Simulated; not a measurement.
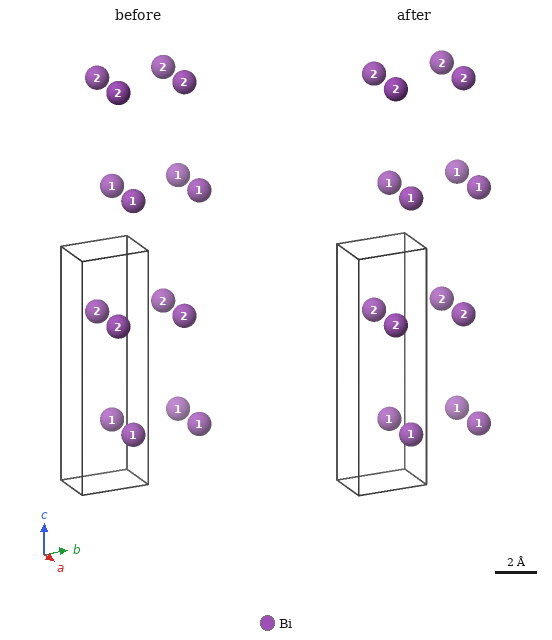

Left: a symmetric starting cell of Bi. Right: the same structure after one change, at the same scale. The picture is a ball-and-stick view of the cell of the calculation, repeated 2 × 2 × 2 with one cell outlined, seen slightly off an axis.

Method: DFT PBE, scalar-relativistic, plane waves, PAW. (plane-wave cutoff 420 eV; k-point mesh 12 × 12 × 4; occupations gaussian; smearing width 0.1 eV; no spin polarisation)

What distinguishes the right structure from the left one?

The cell is strained by +1.0 % along c and +2.5 % across it (volume +6.3 %), the atoms keeping their fractional coordinates. No relaxation follows. The starting cell wasn't computed here and needn't be at equilibrium, so the pressure needn't be due to the change alone.

How do the computed properties respond?

The space group stays P6_3/mmc (No. 194). The pressure is −2.9 GPa (not all of it need come from the change, since the unchanged cell can be under pressure at this level too). The principal stresses (compression positive) are −0.3 GPa along c and −4.2 GPa across it. All forces vanish by symmetry.

Run time: the PBE single point behind this (2 atoms in its input) took 11 s on one thread (processor not recorded). The program was a development build.
